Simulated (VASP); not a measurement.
# A series of single points on MgS

System: MgS (F-43m, 2 atoms in the cell).
Method: Kohn-Sham DFT of a periodic cell, PBEsol, VASP PAW PBE potentials, recommended, no spin polarisation (VASP 6.6.1).

The 7 runs differ only in the geometry, by an even scaling of the cell at fixed fractional positions. The structure derives from a Materials Project entry.

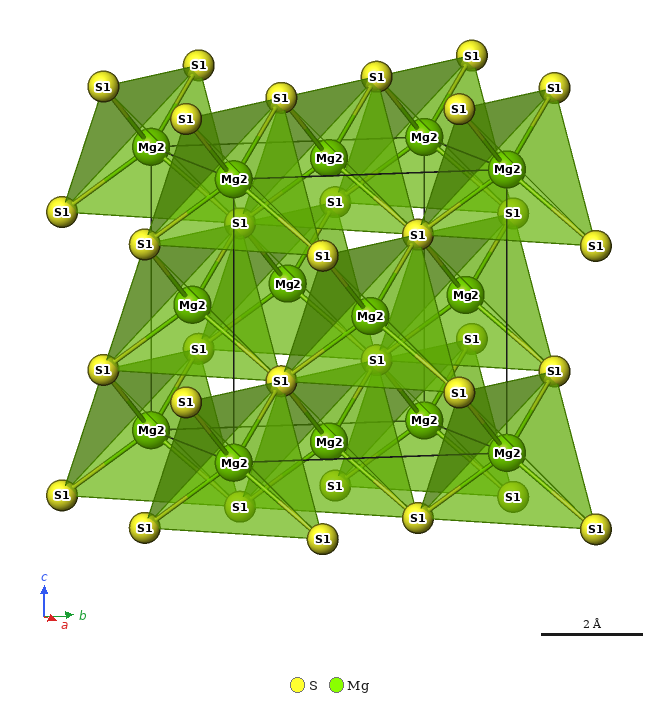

Figure 1. The structure of run 4 (polyhedral view of the cell 4 times as large as that of the calculation, set on its symmetry axes, seen slightly off an axis; polyhedra are completed across the faces of the cell; atoms are numbered from 1 in the order of the input).

## INCAR of run 4
```
ALGO = Normal
EDIFF = 1E-7
ENCUT = 520
GGA = PS
ISIF = 2
ISMEAR = -1
LASPH = True
LCHARG = False
LREAL = False
LWAVE = False
NBANDS = 11
NELM = 100
PREC = Accurate
SIGMA = 0.05
```

## KPOINTS of run 4
```
k-points
0
Gamma
  8 8 8
```

## POSCAR of run 4
```
MgS
1.0
    0.0000000000      2.8331200468      2.8331200468
    2.8331200468      0.0000000000      2.8331200468
    2.8331200468      2.8331200468      0.0000000000
S Mg
1 1
Direct
    0.2500000000      0.2500000000      0.2500000000
    0.0000000000      0.0000000000      0.0000000000
```

Command:
```bash
cat potpaw_PBE.64/S/POTCAR potpaw_PBE.64/Mg/POTCAR > POTCAR
mpirun -np 1 vasp_std > vasp.out
```

Run 6 differs from it as follows:
```diff
-    0.0000000000      2.8331200468      2.8331200468
-    2.8331200468      0.0000000000      2.8331200468
-    2.8331200468      2.8331200468      0.0000000000
+    0.0000000000      2.8704022176      2.8704022176
+    2.8704022176      0.0000000000      2.8704022176
+    2.8704022176      2.8704022176      0.0000000000
```

## Results, with one run withheld

```tsv
run	volume per atom (Å³)	free energy per atom, from the lowest run given (meV)	pressure (GPa)	gap on the mesh (eV)
1	21.376	11.75	3.43	3.59
2	21.831	4.03	1.97	3.49
3	22.285	0.24	0.66	3.38
4	22.740	0.00	−0.53	3.29
5	23.195	2.96	−1.60	3.19
6	23.650	?	?	?
7	24.105	17.25	−3.43	3.01
```

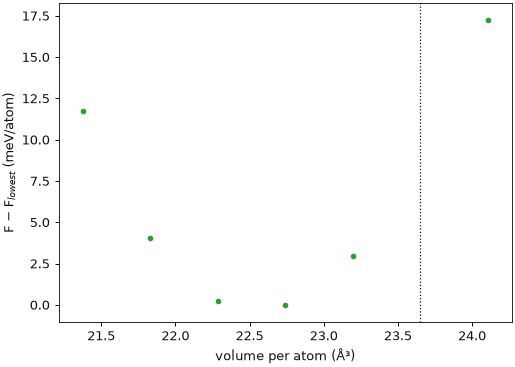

Figure 2. Free energy per atom of the runs given; the dotted line marks run 6.

What should run 6 give?

A cubic polynomial in V^(−2/3) (the Birch–Murnaghan form), fitted to the 6 runs given, misses them by under 0.01 meV per atom. With x = V^(−2/3) − 0.12525 Å⁻², it reads F = −0.30447 − 70.461 x + 5.881e+05 x² + 3.1881e+05 x³ (meV per atom). At run 6 it gives 8.80 meV per atom, and the run itself gives 8.80. The slope of the fit gives a pressure −dF/dV of −2.53 GPa there, and the run prints −2.56 GPa. The fit has its minimum at 22.544 Å³ per atom, where V d²F/dV² gives 58.3 GPa: the bulk modulus at this level, since symmetry fixes the shape and the positions. The gap on the mesh goes, without turning, from 3.59 eV in run 1 to 3.01 eV in run 7; run 6 has 3.10 eV. These are gaps of this functional on this mesh, which can miss the band edges; they aren't the measured gap.

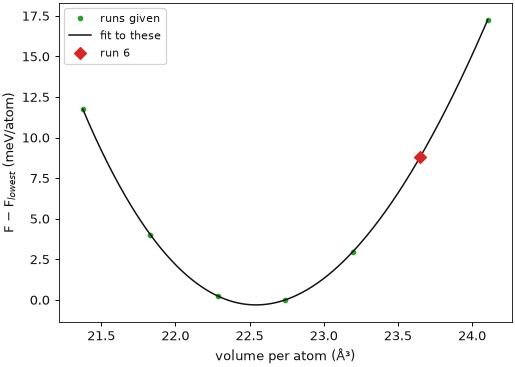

Figure 3. The fit and the withheld run.

## OSZICAR and lines of OUTCAR (run 6)
```
N       E                     dE             d eps       ncg     rms          rms(c)
DAV:   1     0.252515122057E+02    0.25252E+02   -0.34515E+03   646   0.576E+02
DAV:   2    -0.737369234375E+01   -0.32625E+02   -0.31614E+02   760   0.101E+02
DAV:   3    -0.937266165387E+01   -0.19990E+01   -0.19953E+01   785   0.274E+01
DAV:   4    -0.939017182810E+01   -0.17510E-01   -0.17508E-01   773   0.302E+00
DAV:   5    -0.939037480479E+01   -0.20298E-03   -0.20297E-03   790   0.321E-01    0.364E+00
DAV:   6    -0.893577173800E+01    0.45460E+00   -0.11598E+00   695   0.387E+00    0.261E+00
DAV:   7    -0.889816998785E+01    0.37602E-01   -0.22633E-01   769   0.187E+00    0.198E+00
DAV:   8    -0.890004414481E+01   -0.18742E-02   -0.16257E-02   713   0.764E-01    0.102E+00
DAV:   9    -0.889927846707E+01    0.76568E-03   -0.19250E-03   725   0.213E-01    0.377E-01
DAV:  10    -0.889936006423E+01   -0.81597E-04   -0.27319E-04   737   0.787E-02    0.329E-02
DAV:  11    -0.889937577739E+01   -0.15713E-04   -0.16704E-05   734   0.210E-02    0.590E-02
DAV:  12    -0.889937481111E+01    0.96628E-06   -0.22460E-06   784   0.622E-03    0.721E-03
DAV:  13    -0.889937466908E+01    0.14203E-06   -0.24036E-07   736   0.227E-03    0.366E-03
DAV:  14    -0.889937471193E+01   -0.42855E-07   -0.12017E-08   406   0.519E-04
   1 F= -.88993747E+01 E0= -.88993747E+01  d E =-.183581E-10
[... from OUTCAR:]
  free energy    TOTEN  =        -8.89937471 eV
  energy without entropy =       -8.89937471  energy(sigma->0) =       -8.89937471
 E-fermi :   1.8522     XC(G=0):  -8.4177     alpha+bet : -7.9420
  free  energy   TOTEN  =        -8.8993747119 eV
  energy  without entropy=       -8.8993747119  energy(sigma->0) =       -8.89937471
```

Wall time of the runs with 2 atoms in the input: PBEsol equation of state (6 runs), 12 to 17 s each; PBEsol single point, 15 s. They ran on one MPI rank of AMD EPYC 7R13 (Zen 3). Each time covers all that its run computed. The hosts were shared with other jobs, which can slow a run.
